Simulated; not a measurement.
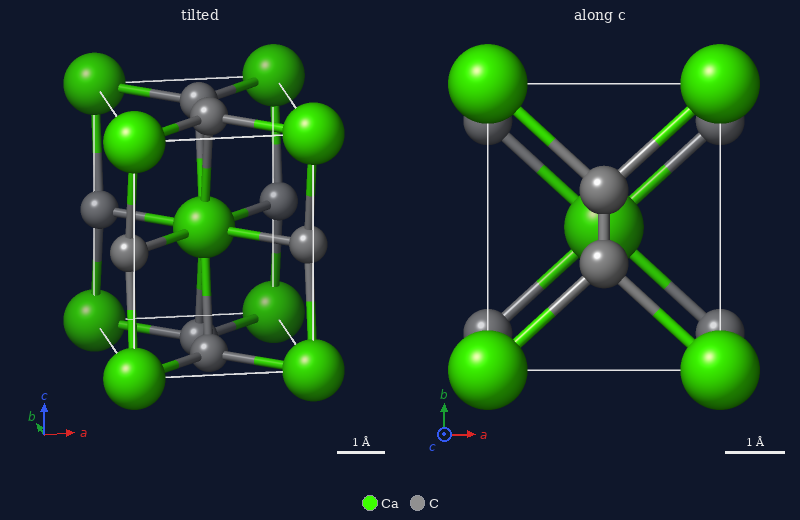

Ball-and-stick drawing of the structure, looking slightly off an axis and along the c axis. Atoms at the boundary of the conventional unit cell (the box) are drawn once for each face, edge or corner they touch.

CaC2, space group Immm (No. 71), a = 3.953 Å, b = 4.870 Å, c = 5.330 Å, α = 90.00°, β = 90.00°, γ = 90.00°. It goes back to a structure listed in the Materials Project. The cell was then strained or its atoms displaced on purpose. The program was used for an electronic-structure calculation on it.

This one geometry was computed with an electronic-structure code (DFT, plane waves, PAW) at three levels of theory: PBE, HSE06 and r2SCAN. It was relaxed with r2SCAN and then strained.

How does the band gap change with the level of theory?

Answer. PBE: a gap of 2.46 eV, indirect; r2SCAN: a gap of 2.84 eV, indirect; HSE06: a gap of 3.91 eV, indirect.

Collect the results in a table.

Answer.
| level | cutoff (eV) | k-mesh of the run's cell | gap (eV) | pressure (GPa) |
| --- | --- | --- | --- | --- |
| PBE | 420 | 6×6×8 | 2.46 | -1.0 |
| HSE06 | 420 | 4×4×4 | 3.91 | -2.5 |
| r2SCAN | 500 | 6×6×8 | 2.84 | -2.4 |

Gaps are taken on the k-mesh, the band path or extra points of each run.

Wall times with 6 atoms in the input: PBE single point, 2.9 s; r2SCAN single point, 7.4 s; HSE06 single point, 66 s. They ran on 4 threads of Intel Xeon Platinum 8259CL (Skylake/Cascade Lake). Each time covers all that its run computed. The hosts were shared, and the program was a development build.
